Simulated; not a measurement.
CsO2: several calculations on one system

Part 1: Vibrations

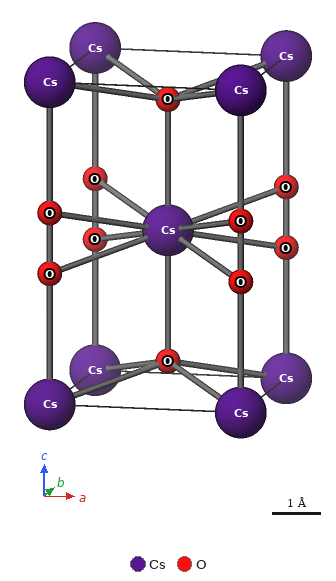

Phonons of a crystal of CsO$_{2}$ at 0.98 times its rest volume, space group I4/mmm (No. 139), at the zone centre. Style: ball-and-stick. Shown: the conventional cell (2 times the calculation's cell), slightly off an axis. Lengths and directions refer to the drawn axes.

Method: DFT LDA, scalar-relativistic, plane waves, PAW. Settings: plane-wave cutoff 420 eV; k-point mesh 14 × 14 × 14; occupations gaussian; smearing width 0.2 eV; collinear spin.

The frequencies depend somewhat on the k-mesh and the smearing.

Question: Give the spectrum at this point.

Answer: The calculation's cell holds 3 atoms, so there are 6 optical modes, in 4 levels. The optical modes span E_u + A₂u + E_g + A₁g. No level is unstable.

```tsv
level	symmetry	frequency (cm⁻¹)	activity
1	E_u	159	infrared-active
2	A₂u	186	infrared-active
3	E_g	205	Raman-active
4	A₁g	1219	Raman-active
```

In this calculation the crystal has no gap, so free carriers would screen its infrared response.

The modes drawn as arrows (one member of each degenerate set):

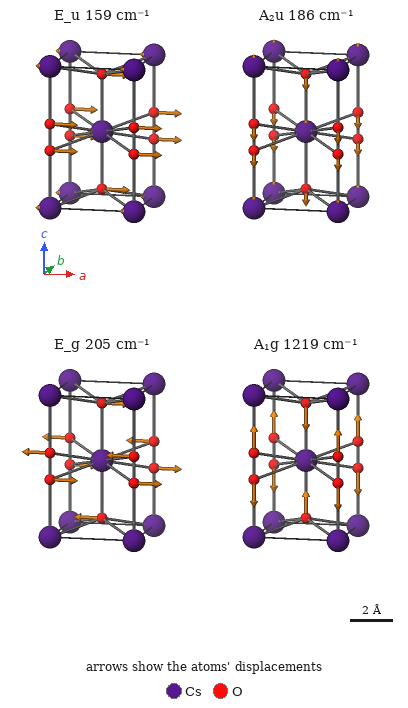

Part 2: Vibrations

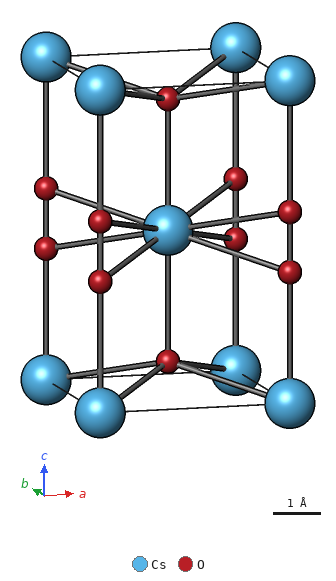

Phonons of a crystal of CsO₂ at 1.02 times its rest volume, space group I4/mmm (No. 139), at the zone centre. A ball-and-stick model of the conventional cell (2 times the calculation's cell), seen slightly off an axis. Lengths and directions refer to the drawn axes.

The calculation used DFT LDA, scalar-relativistic, plane waves, PAW. Set-up: plane-wave cutoff 420 eV; k-point mesh 14 × 14 × 14; occupations gaussian; smearing width 0.2 eV; collinear spin.

The frequencies depend somewhat on the k-mesh and the smearing.

> List the optical modes.

The calculation's cell holds 3 atoms, so there are 6 optical modes, in 4 levels. The optical modes span E_u + A₂u + E_g + A₁g. No level is unstable.

```csv
level,symmetry,frequency (cm⁻¹),activity
1,E_u,144,infrared-active
2,A₂u,169,infrared-active
3,E_g,189,Raman-active
4,A₁g,1215,Raman-active
```

In this calculation the crystal has no gap, so free carriers would screen its infrared response.

The displacement patterns (one member of each degenerate set):

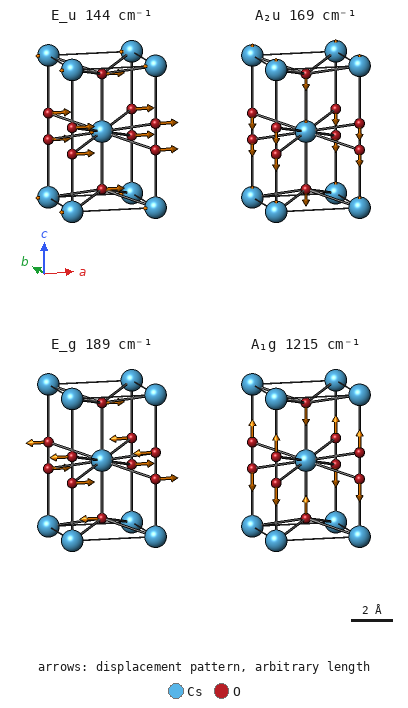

Part 3: One mode

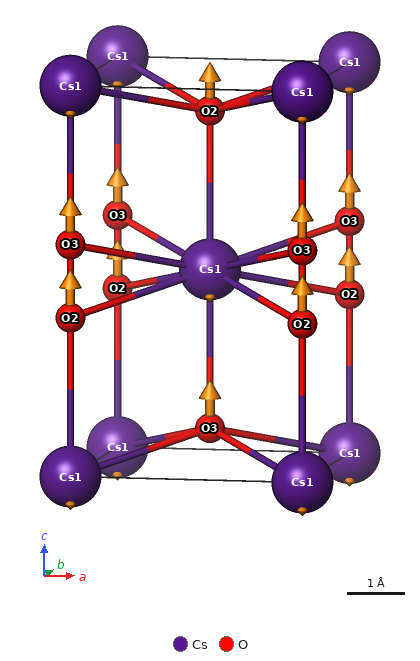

One vibrational mode of a crystal of CsO₂ at the zone centre. The orange arrows give the relative displacements of the atoms. The picture is a ball-and-stick view of the conventional cell (2 times the calculation's cell), seen slightly off an axis. Lengths and directions refer to the drawn axes.

All numbers below come from DFT LDA, scalar-relativistic, plane waves, PAW.

Input file:
```yaml
crystal:
  lattice:
    - [-2.1029186571, 2.1029186571, 3.5007291662]
    - [2.1029186571, -2.1029186571, 3.5007291662]
    - [2.1029186571, 2.1029186571, -3.5007291662]
  atoms:
    - { symbol: Cs, position: [0.0, 0.0, 0.0] }
    - { symbol: O, position: [0.4062772154, 0.4062772154, 0.0], spin: 0.34 }
    - { symbol: O, position: [0.5937227846, 0.5937227846, 0.0], spin: 0.34 }
basis:
  ecutwfc: 420
kpoints:
  mp_grid: { grid: [14, 14, 14] }
hamiltonian:
  xc: lda
scf:
  occupations: { method: gaussian, width: 0.2 }
output:
  eigenvalues: true
  populations: true
magnetization:
  spin_polarized: true
phonons:
  method: dfpt
  eigenvectors: true
```

Launched with:
```bash
dft run input.yaml --threads 1 --pin off --max-ram 3072MiB --backend cpu --events-out ev --progress --plain --runs-dir out
```

The frequencies depend somewhat on the k-mesh and the smearing.

> Describe the mode and give its frequency.

This is the A₂u mode at 178 cm⁻¹, optical level 2 of 4, counted from below, infrared-active by symmetry. The O sublattice moves against the Cs sublattice, along c; the kinetic energy is shared as O 81 %, Cs 19 %. In this calculation the crystal has no gap, so free carriers would screen its infrared response.

Run times: 3 timed runs behind this (LDA phonon) took 3.5 to 3.9 min of wall time each, on one thread of Intel Xeon Platinum 8488C (Sapphire Rapids). The hosts were shared, so the times are rough. The program was a development build.
